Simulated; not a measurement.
Input of the run:

```
crystal:
  lattice:
    - [4.0192481742, 0.0, 0.0]
    - [0.0, 4.0192481742, 0.0]
    - [0.0, 0.0, 4.0192481742]
  atoms:
    - { symbol: Ba, position: [0.5, 0.5, 0.5] }
    - { symbol: Ti, position: [0.0, 0.0, 0.0] }
    - { symbol: O, position: [0.5, 0.0, 0.0] }
    - { symbol: O, position: [0.0, 0.5, 0.0] }
    - { symbol: O, position: [0.0, 0.0, 0.5] }
basis:
  ecutwfc: 420
kpoints:
  mp_grid: { grid: [8, 8, 8] }
  band_path:
    path:
      - [[0.0, 0.0, 0.0], [0.0, 0.5, 0.0], [0.5, 0.5, 0.0], [0.0, 0.0, 0.0], [0.5, 0.5, 0.5], [0.0, 0.5, 0.0]]
      - [[0.5, 0.5, 0.5], [0.5, 0.5, 0.0]]
    npoints: 14
hamiltonian:
  xc: pbe
scf:
  occupations: { method: gaussian, width: 0.02 }
  n_extra_bands: 12
output:
  forces: true
  stress: true
  eigenvalues: true
  populations: true
  dos: { projected: true, de: 0.02, nscf_kmesh: { grid: [12, 12, 12] } }
  bader: true
  write_density: true
  write_potential: true
  elf: true
  volumetric_format: npy
```

Run as:
```bash
dft run input.yaml --threads 1 --pin off --max-ram 2560MiB --backend cpu --events-out ev --progress --plain --runs-dir out
```

What does the calculation give for the electronic structure? The path is Γ–X–M–Γ–R–X|R–M.

The material is gapped. The gap along this path is 1.78 eV and indirect, from the valence-band top at R to the conduction-band bottom at Γ; the smallest direct gap is 1.90 eV, at Γ. Three bands meet at the valence-band top at R: it is triply degenerate (spin aside). The top valence band spans 1.0 eV and the lowest conduction band 2.3 eV. The direct gaps are 1.90 eV at Γ, 4.13 eV at R and 3.53 eV at M.

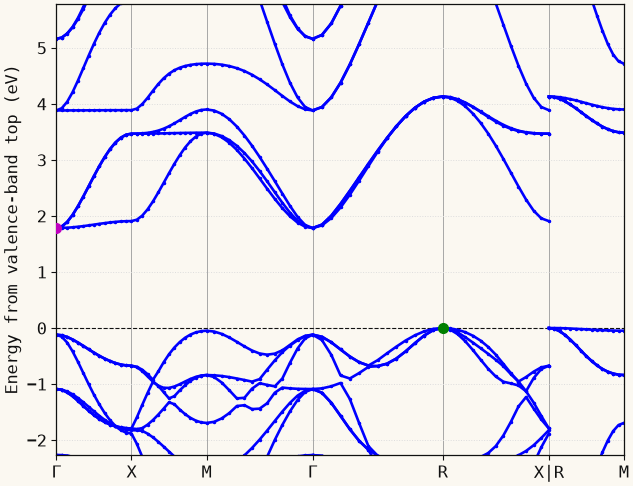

Band structure. Energies are counted from the top of the valence band.

The PBE single point behind this (5 atoms in its input) took 33 s of wall time on one thread of Intel Xeon Platinum 8488C (Sapphire Rapids). The host was shared with other jobs. The program was a development build.
